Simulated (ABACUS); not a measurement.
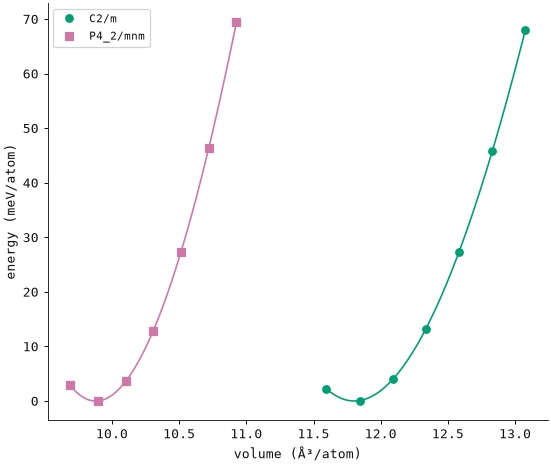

The picture above shows the energy against volume, with one curve for each structure, for VO₂. Each energy curve has its own zero, so the curves don't rank the structures.

Method: DFT in plane waves or numerical atomic orbitals with pseudopotentials, collinear spins; energies at scaled volumes of the given cell, shape and fractions fixed, counted from the fit's minimum, third-order Birch-Murnaghan fit (ABACUS 3.10.1). Level: PBE, collinear spin.

- occupations: Fermi–Dirac
- smearing width: 0.05 eV
- potentials: PseudoDojo NC SR 0.4.1 PBE standard
- wave cutoff: 1143 eV
- density cutoff: 4572 eV

Settings that differ: C2/m: k mesh 10×10×6; P4_2/mnm: k mesh 6×6×9.

Give the values behind the plot as a table.

C2/m:
| volume (Å³/atom) | energy (meV/atom) |
| --- | --- |
| 11.60 | 2.22 |
| 11.84 | 0.08 |
| 12.09 | 3.98 |
| 12.34 | 13.26 |
| 12.58 | 27.37 |
| 12.83 | 45.78 |
| 13.08 | 68.04 |

P4_2/mnm:
| volume (Å³/atom) | energy (meV/atom) |
| --- | --- |
| 9.69 | 2.88 |
| 9.90 | 0.03 |
| 10.10 | 3.61 |
| 10.31 | 12.92 |
| 10.51 | 27.40 |
| 10.72 | 46.39 |
| 10.93 | 69.44 |

Note: the atomic fractions, and in a volume scan the shape, are frozen while scaling, which makes layered, chain and framework solids too stiff.

Timing: 16 timed runs behind this (PBE equation of state; inputs of 3 to 6 atoms) took 41 s to 19 min of wall time each (median 2.1 min), on 4 MPI ranks of AMD EPYC 9R45 (Zen 5) or Intel Xeon Platinum 8259CL (Skylake/Cascade Lake). Launch command: `OMP_NUM_THREADS=1 mpirun -np 4 abacus > log`. The hosts were shared with other jobs, which can slow a run.
